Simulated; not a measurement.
# Single-point calculation of CuO2 (part 2 of 2)

The same run, continued: CuO2 (Cmcm, 6 atoms in the cell); DFT r2SCAN+U, scalar-relativistic, plane waves, PAW, Ueff = 4 eV on Cu d, spin-polarised; cutoff 500 eV, 14×14×8 k-mesh, Gaussian smearing of 0.1 eV, collinear spins. The structure derives from a Materials Project entry.

Geometry of the input (Å; fractional positions):
```
1.4126  -5.2107  0.0000
1.4126  5.2107  0.0000
0.0000  0.0000  4.3434
Cu 0.8327  0.1673  0.2500
Cu 0.1673  0.8327  0.7500
O  0.4485  0.5515  0.2500
O  0.5515  0.4485  0.7500
O  0.2110  0.7890  0.2500
O  0.7890  0.2110  0.7500
```

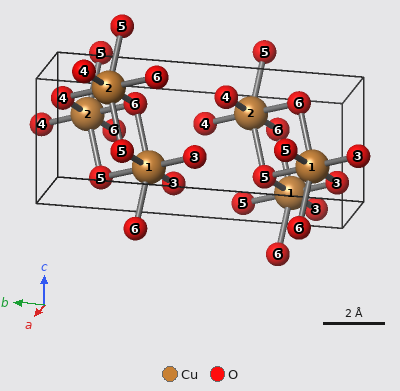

The structure (ball-and-stick view of the cell 2 times as large as that of the calculation, set on its symmetry axes, seen at an oblique angle; bonded neighbours outside the cell are drawn too; atoms are numbered from 1 in the order of the input). An atom can appear more than once, as a periodic image.

```
this state was not tested for a lower state beside it, because the mixer in use, unlike msr1, does not test its closes by its own steps (another_mixer; see scf.mixing.algorithm and scf.lower_state_search)
SCF converged after 24 iterations
Magnetization: 2.0000 μB (32.0000 up, 30.0000 down)
Absolute magnetization: 2.5665 μB (∫|ρ↑−ρ↓|, with the PAW one-centre terms)
Spin contamination: 0.1255 ħ² per cell (⟨S²⟩ above its minimum at these occupations)
Per-site moments (μB) at R_I (Å): [(0.0011207733304602087, 0.7663001259711121), (0.001120773330460284, 0.7663001259711121), (0.5804681596550602, 0.7663001259711121), (0.5804681596550599, 0.7663001259711121), (0.3606408787337563, 0.7831532600912476), (0.36064087873375644, 0.7831532600912476)]
Free energy (F): -15524.445606 eV
Harris-Foulkes:  -15524.445606 eV  (|F-HF|=3.14e-8)
Internal energy: -15524.438341 eV  (E = F + TS)
E sigma→0 (E₀):  -15524.441974 eV
Entropy (-TS):   -0.007265 eV (-1.211 meV/atom)
Fermi energy:    6.868926 eV
--- Per-component energies (eV) ---
  E_band       = -1207.492272
  E_kinetic    = 1279.095322
  E_local      = -12267.411915  (includes V_loc(G=0)·N_el)
  E_nonlocal   = 960.782463
  E_hartree    = 5275.259649
  E_xc         = -455.032665
  E_vxc        = -663.320359  (∫ρ·V_xc dr)
  E_hubbard    = 2.405087  (on-site DFT+U / exact-exchange correction)
  E_vhub       = -31.777856  (the Hubbard potential's part of the band-sum identity)
  E_paw        = -3968.858222  (= ΣΔE_a)
  E_vpaw       = -1080.136761  (= ΣTr[D̂ρ^β])
  E_aug_tail   = 0.004143  (compensation charges beyond the density's cutoff)
  E_vtau       = 44.752923  (kinetic-family band-sum trace: ∫τ·v_τ [+ j·A + Jᵃ·Aᵃ] dr)
  E_ewald      = -6349.952223
  E_core_change = -0.729980  (= ΣΔE_core)
  E_smearing   = -0.007265  (= −TS)
  E_closure    = -0.000000  (closes the sum)
  Σ components = -15524.445606   (vs F -15524.445606, Δ=0.00e0)
--- Forces (eV/Å), atoms counted from 1 ---
  atom   1  Cu     0.00000000     0.12675349     0.00000000
  atom   2  Cu     0.00000000    -0.12675349    -0.00000000
  atom   3  O      0.00000000     0.08022562     0.00000000
  atom   4  O      0.00000000    -0.08022562     0.00000000
  atom   5  O      0.00000000    -0.61099617    -0.00000000
  atom   6  O      0.00000000     0.61099617     0.00000000
  max |Σ_I F_I| component: 1.11e-16 eV/Å
--- Stress (GPa, compression-positive) ---
       -8.369903       0.000000      -0.000000
        0.000000      -5.721638      -0.000000
       -0.000000      -0.000000      -0.443661
  P = ⅓ Tr σ = -4.8451 GPa (-48.451 kbar)
--- Band table (eV; the first three rows and the last of 570) ---
  k-point 0 ↑: bands = ["-109.8394", "-109.8394", "-65.8634", "-65.8621", "-65.7832", "-65.7808", "-65.2325", "-65.2286", "-13.6481", "-12.3864", "-12.2249", "-11.5445", "-0.3098", "-0.2108", "0.2561", "1.3937", "1.4881", "1.5375", "2.1042", "2.1810", "2.3713", "2.5760", "3.0244", "3.7097", "4.3323", "4.7630", "4.7979", "4.9252", "4.9529", "5.3884", "5.5981", "5.7966", "8.1727", "8.4173", "13.5267", "18.1640", "18.6876", "19.3019", "19.5027"]
  k-point 1 ↑: bands = ["-109.8394", "-109.8394", "-65.8634", "-65.8622", "-65.7831", "-65.7809", "-65.2323", "-65.2287", "-13.6023", "-12.4377", "-12.1971", "-11.5672", "-0.3510", "-0.2275", "0.2921", "1.3898", "1.4776", "1.5909", "2.0447", "2.1388", "2.3792", "2.5678", "3.0823", "3.7264", "4.2027", "4.3661", "4.8895", "4.9386", "5.0982", "5.5039", "5.7850", "5.8136", "8.1832", "8.4084", "13.7269", "18.0636", "18.2726", "19.2822", "19.7838"]
  k-point 2 ↑: bands = ["-109.8395", "-109.8394", "-65.8632", "-65.8623", "-65.7829", "-65.7812", "-65.2319", "-65.2291", "-13.4711", "-12.5818", "-12.1180", "-11.6336", "-0.4146", "-0.2728", "0.3882", "1.3826", "1.4506", "1.7135", "1.7767", "2.0648", "2.4016", "2.5452", "3.2408", "3.7584", "3.7676", "4.4574", "4.8846", "4.8938", "5.1290", "5.4978", "5.8807", "6.2407", "8.2122", "8.3830", "14.2861", "17.6706", "17.8494", "18.8112", "20.4193"]
  k-point 284 ↓: bands = ["-109.8605", "-109.8605", "-66.0253", "-66.0253", "-65.9951", "-65.9951", "-64.8917", "-64.8917", "-11.9860", "-11.9860", "-10.8879", "-10.8879", "0.4246", "0.4246", "0.8758", "0.8758", "1.3777", "1.3777", "2.4987", "2.4987", "2.5609", "2.5609", "4.0046", "4.0046", "4.7645", "4.7645", "5.2094", "5.2094", "7.1059", "7.1059", "7.4533", "7.4533", "8.3977", "8.3977", "17.4667", "17.4667", "17.7538", "17.7538", "22.8320"]
Occupation matrices written to [file]
--- Löwdin populations: 6 sites ---
  site symbol       q [e]    m [muB]
     0     Cu     17.6483    -0.0522
     1     Cu     17.6483    -0.0522
     2      O      6.4944     0.6632
     3      O      6.4944     0.6632
     4      O      6.7078     0.4048
     5      O      6.7078     0.4048
  spilling = 0.004823 (of n_electrons = 62.000000)
```

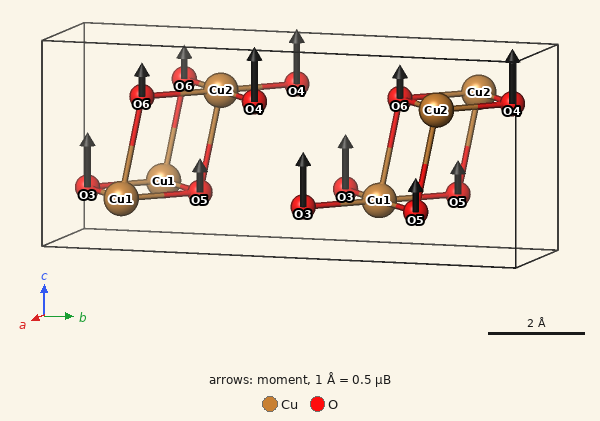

Magnetic moments of the sites as black arrows (ball-and-stick view of the cell 2 times as large as that of the calculation, set on its symmetry axes, seen slightly off an axis; atoms are numbered from 1 in the order of the input); small moments hardly show. The run is collinear, so the axis drawn is arbitrary. Site moments: O3, O4 (0.58 μB); O5, O6 (0.36 μB). They are counted near the atoms and needn't add up to the moment of the cell.

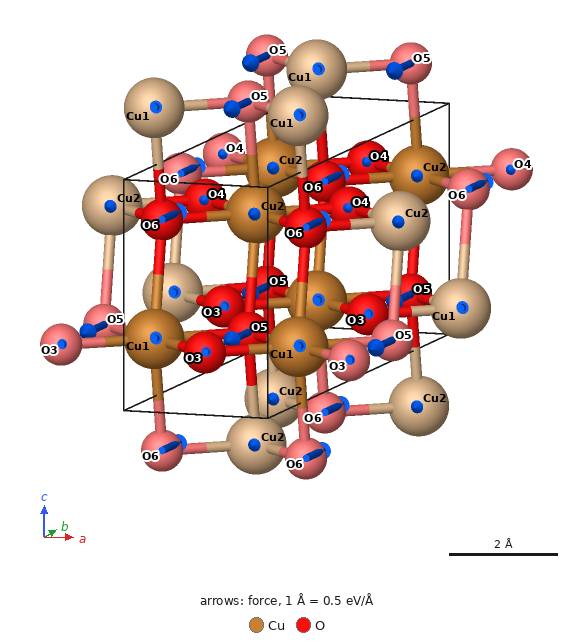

Forces on the atoms as blue arrows (ball-and-stick view of the cell 2 times as large as that of the calculation, set on its symmetry axes, seen slightly off an axis; neighbours outside the cell are drawn fainter; atoms are numbered from 1 in the order of the input). The largest act on O5, O6 (0.61 eV/Å). The geometry is not a stationary point of this energy.

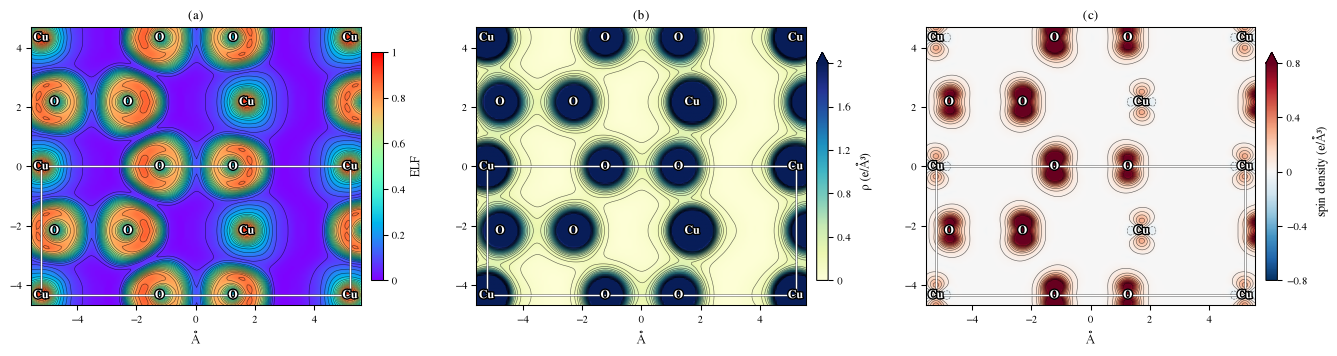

(a) ELF; (b) valence pseudo-density; (c) magnetisation density (up minus down) on the (100) plane of the conventional cell. Away from the nuclei the density in this plane falls to 0.02 e/Å³ at its lowest. The strong features right at Cu lie inside the PAW spheres (semicore, d or f shells) and say nothing about bonding. The cell of the calculation (6 atoms) carries 2.0 μB net. The plotted fields are those of the smooth pseudo-waves, so they aren't physical inside the PAW spheres.

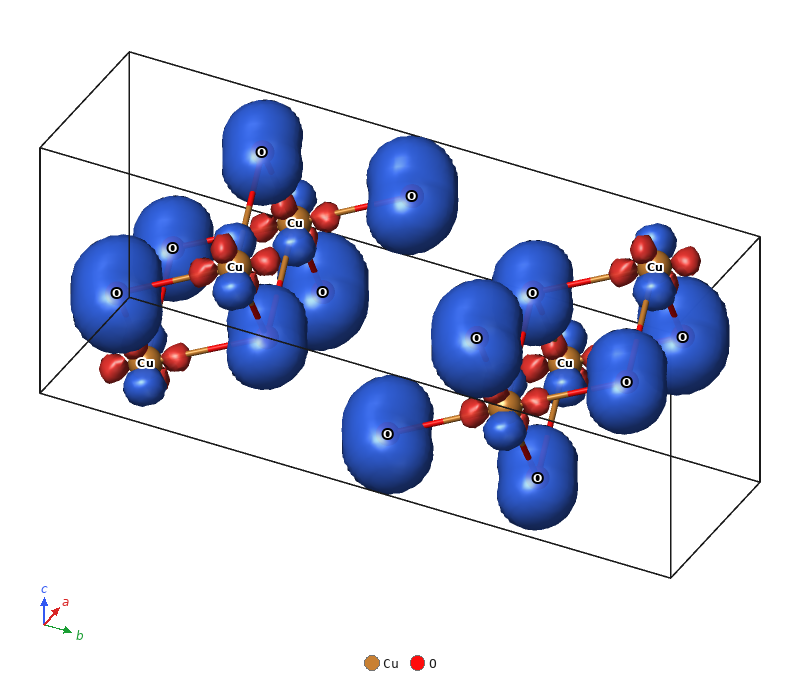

Isosurfaces of the spin density (up minus down) at +0.08 (blue) and −0.08 e/Å³ (red), seen at an oblique angle. Sticks mark near contacts. The outline is the cell set on symmetry axes. The cell of the calculation (6 atoms) carries 2.0 μB net.

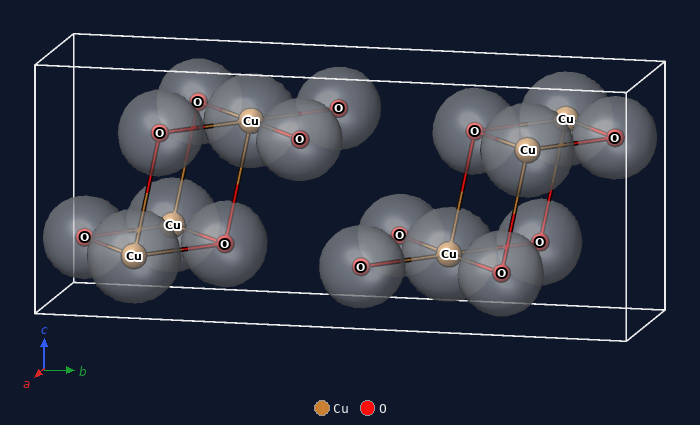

Isosurface of the valence pseudo-density at 1 e/Å³ (grey), seen slightly off an axis. Sticks mark near contacts. The outline is the cell set on symmetry axes. At this value the density breaks into separate islands; it holds about 80 % of the electrons treated as valence (semicore included). It is pinched off along the Cu–O (1.86 Å) and Cu–O (1.90 Å) contacts. On the grid the lowest density along these lines, outside the cores, is 0.84 e/Å³ (Cu–O, 1.86 Å) and 0.76 e/Å³ (Cu–O, 1.90 Å).

## Results in brief

| quantity | value |
| --- | --- |
| outcome | converged |
| space group (tolerance 0.01 Å) | Cmcm (63) |
| electrons treated | 62 |
| free energy | −15524.4456 eV |
| Fermi energy | 6.869 eV |
| gap on the k-point mesh | none (metallic) |
| net moment of the cell | 2.00 μB |
| integrated absolute moment | 2.57 μB |
| pressure | −4.85 GPa |
| largest force (length of the vector) | 0.611 eV/Å |
| wall time | 3.6 min |
| peak memory | 2.1 GiB |

## Remarks

The electronic state found may not be the lowest one. The program warns: no lower state was ruled out.

Hardware: one thread of virtual AMD Turin (Zen 5). The host was shared with other jobs. The program was a development build.
